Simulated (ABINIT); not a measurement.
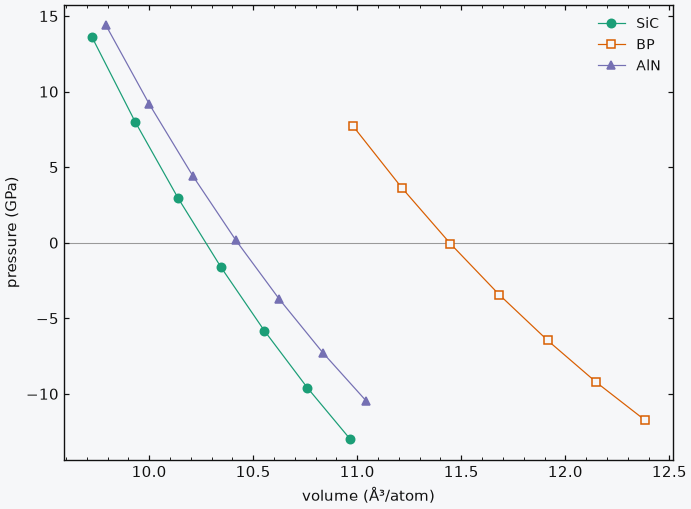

**Figure.** Pressure against volume, with one curve for each compound, for AlN, BP and SiC (all in space group F-43m (No. 216)).

Settings that differ: SiC: wave cutoff 1120 eV; BP: wave cutoff 1030 eV; AlN: wave cutoff 1140 eV.

The fitted equilibrium volumes, smallest first, are SiC 10.273, AlN 10.425, BP 11.445 Å³/atom. The fitted bulk moduli, smallest first, are BP 172.8, AlN 203.4, SiC 224.9 GPa. For SiC, the pressure falls from 13.61 GPa at volume 9.73 Å³/atom to −13.01 GPa at 10.97 Å³/atom, and changes sign near 10.27 Å³/atom. For BP, the pressure falls from 7.70 GPa at volume 10.98 Å³/atom to −11.74 GPa at 12.38 Å³/atom, and changes sign near 11.44 Å³/atom. For AlN, the pressure falls from 14.39 GPa at volume 9.79 Å³/atom to −10.46 GPa at 11.04 Å³/atom, and changes sign near 10.43 Å³/atom.

Method: plane-wave DFT, no spin polarisation; energies at scaled volumes of the given cell, shape and fractions fixed, counted from the fit's minimum, third-order Birch-Murnaghan fit (ABINIT 10.8.3). Level: SOGGA.

| setting | value |
| --- | --- |
| k mesh | 10×10×10 |
| occupations | Fermi–Dirac |
| smearing width | 0.05 eV |
| potentials | PseudoDojo NC SR PBEsol v0.4.1 standard |

Note: pressures at fixed basis lie under the slope of the energies.

Input of one of the runs behind the figure:
```
ndtset 7
getwfk -1
scalecart1 3*0.9795861087
scalecart2 3*0.9864848297
scalecart3 3*0.9932883884
scalecart4 3*1.0000000000
scalecart5 3*1.0066227096
scalecart6 3*1.0131594038
scalecart7 3*1.0196128224

pp_dirpath "./"
pseudos "P.upf, B.upf"

acell 3*1.0
rprim
     0.0000000000     4.2877885768     4.2877885768
     4.2877885768     0.0000000000     4.2877885768
     4.2877885768     4.2877885768     0.0000000000
ntypat 2
znucl 15 5
natom 2
typat 1 2
xred
     0.7500000000     0.7500000000     0.7500000000
     0.0000000000     0.0000000000     0.0000000000

ecut 38.0

kptopt 1
ngkpt 10 10 10
nshiftk 1
shiftk 0.0 0.0 0.0

ixc -150130

nband 8
occopt 3
tsmear 0.05 eV

nstep 100
tolvrs 1.0e-10

iomode 3
prtwf 1
prtden 0
prteig 0
prtebands 0
enunit 1
```

Command:
```bash
abinit run.abi > log 2>&1
```

Time and hardware: 3 timed runs behind this (SOGGA equation of state; inputs of 2 atoms) took 90 s to 1.9 min of wall time each, on one thread of Arm Neoverse V1 or Arm Neoverse V2. The hosts were shared with other jobs, which can slow a run.
